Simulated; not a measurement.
Sc2SO2 (space group P6_3/mmc, No. 194). Coordinates: the end point of a relaxation with the program, DFT PBEsol, scalar-relativistic, plane waves, PAW.

```cif
data_structure
_symmetry_space_group_name_H-M 'P6_3/mmc'
_symmetry_Int_Tables_number 194
_cell_length_a 3.5038
_cell_length_b 3.5038
_cell_length_c 12.4408
_cell_angle_alpha 90.000
_cell_angle_beta 90.000
_cell_angle_gamma 120.000
_cell_volume 132.27
loop_
_atom_site_label
_atom_site_type_symbol
_atom_site_symmetry_multiplicity
_atom_site_Wyckoff_symbol
_atom_site_fract_x
_atom_site_fract_y
_atom_site_fract_z
_atom_site_occupancy
Sc1 Sc 4 f 0.33333 0.66667 0.89313 1
S1 S 2 b 0.00000 0.00000 0.25000 1
O1 O 4 f 0.33333 0.66667 0.06559 1
```

Bonds are taken as O–Sc below 2.4 Å and S–Sc below 3 Å; no other contact counts. Atoms with one bond or none are removed and atoms with two bonds are replaced by edges, until no such atom is left.

What net does this leave?

The result is a trinodal (4,6,7)-connected, three-periodic net: O is a 4-connected node; S is a 6-connected node; Sc is a 7-connected node, in the ratio 2:1:2. It is a single net, without interpenetration.

| node | links | point symbol | coordination sequence |
| --- | --- | --- | --- |
| O | 4 | 4⁶ | 4 18 34 92 85 |
| S | 6 | 4⁹·6⁶ | 6 24 30 74 90 |
| Sc | 7 | 4¹²·6⁹ | 7 16 49 57 130 |

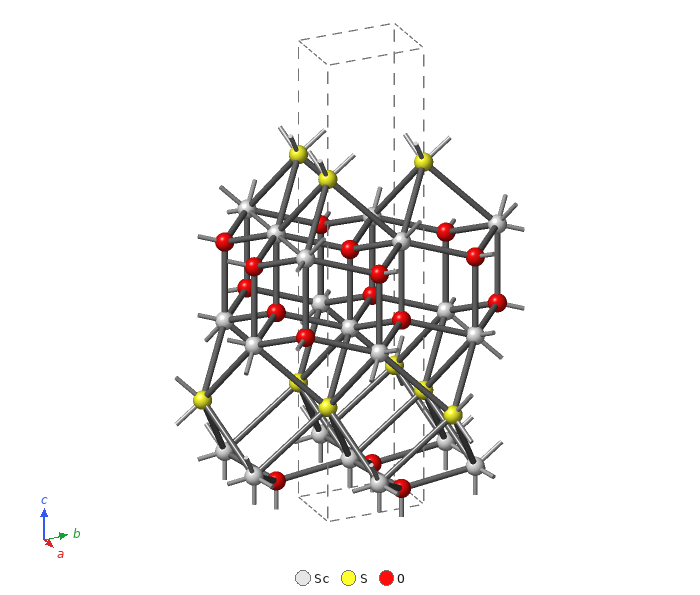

Nodes are coloured by element. Edges to nodes outside the piece are drawn as stubs.

Time and hardware: the PBEsol cell relaxation behind this (10 atoms in its input) took 2 min (wall time) on 2 threads of Arm Neoverse V1, with a peak memory of 0.61 GiB. Command: `dft run input.yaml --threads 2 --pin off --max-ram 5120MiB --backend cpu --events-out ev --progress --plain --runs-dir out`. The host was shared with other jobs. The program was a development build.
